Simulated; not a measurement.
Consider ZnO₂.

```xyz
36
Lattice="4.5472 -4.5472 0.0000 0.0000 4.5472 -4.5472 5.1338 5.1338 5.1338" Properties=species:S:1:pos:R:3 pbc="T T T"
Zn    0.0000    2.2736   -2.2736
Zn    4.7427    2.4691   -2.0781
Zn    4.9383    2.6647    2.6647
Zn    2.2736   -2.2736    0.0000
Zn    2.4691    2.4691    0.1955
Zn    7.2119    2.6647    0.3911
Zn    2.2736    0.0000   -2.2736
Zn    2.4691    4.7427   -2.0781
Zn    7.2119    0.3911    2.6647
Zn    0.0000    0.0000    0.0000
Zn    4.7427    0.1955    0.1955
Zn    4.9383    4.9383    0.3911
O     1.9566    0.4783   -0.3170
O     6.6993    0.6739   -0.1215
O     6.8948    5.4166    0.0740
O     5.0255   -0.3170   -2.5906
O     5.2211   -0.1215    2.1521
O     5.4166    4.6212    2.3476
O     4.2302   -2.5906    0.4783
O     4.4257    2.1521    0.6739
O     4.6212    6.8948    0.8694
O     2.8203    2.8204   -1.7269
O     3.0159    3.0159    3.0159
O     7.7586    3.2114    3.2114
O     1.9224    1.9224   -2.6248
O     2.1179    2.1179    2.1179
O     6.8607    2.3134    2.3135
O     5.0598   -1.7610   -0.2828
O     5.2553    2.9817   -0.0873
O     5.4508    7.7244    0.1083
O     4.2644    0.5126   -1.7610
O     4.4599    5.2553   -1.5655
O     4.6555    5.4508    3.1772
O     2.7862   -0.2828    0.5126
O     2.9817    4.4599    0.7081
O     7.7244    4.6555    0.9036
```

Space group R-3; a cell that goes back to a database of computed crystals (as listed there, or changed since), not necessarily the ambient phase; not relaxed (largest force 1.8 eV/Å); computed pressure about 18 GPa in this cell; PAW files of the earlier set (soft_1).

All numbers below come from DFT PBEsol, scalar-relativistic, plane waves, PAW.

Question: Predict the valence pseudo-density and electron localisation function between the atoms.

Answer: O–O (1.40 Å): ρ at the midpoint is about 2.1 e/Å³; the ELF peaks at about 0.75 between the atoms.
Zn–O (2.12 Å): ρ is about 0.45 e/Å³ halfway; the ELF peaks at about 0.90 in the valence shell of O, 0.6 Å from its nucleus, and is about 0.20 at the midpoint; no shared electron pair shows on this line.

Question: Does the calculation make it a metal, or give it a gap?

Answer: It is gapped, with a Kohn–Sham gap of 0.65 eV at the computed k-points, an upper bound to the gap of this method.

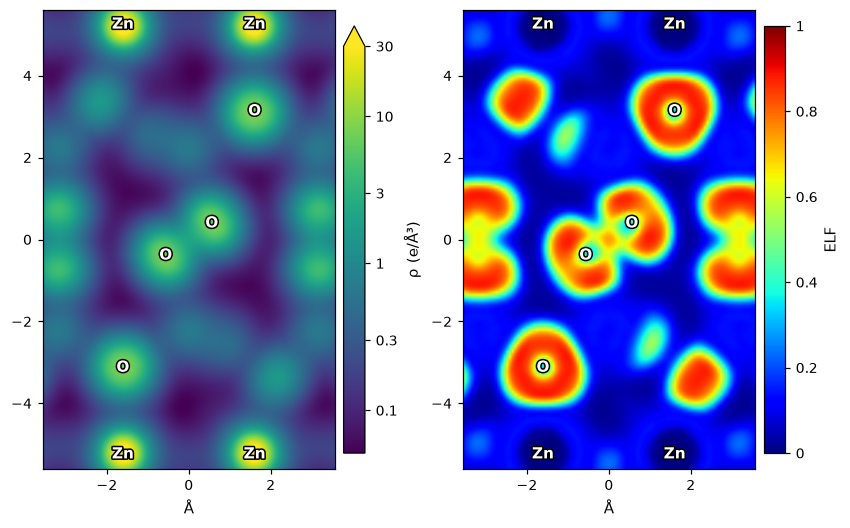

Computed valence pseudo-density and electron localisation function on the (011) plane of the conventional cell, in this order. Atoms just off the plane (Zn, 0.8 Å away and O, 0.4 Å away) can leave unmarked features too.

In a PAW calculation such maps are meaningful between the atoms, not at the nuclei.

Cost: a run of the PBEsol single point behind this (12 atoms in its input) took 18 s of wall time on 4 threads of Arm Neoverse N1, with a peak memory of 0.65 GiB. Command: `dft run input.yaml --threads 4 --pin off --max-ram 8192MiB --backend cpu --events-out ev --progress --plain --runs-dir out`. The host was shared, so the time is rough. The program was a development build.
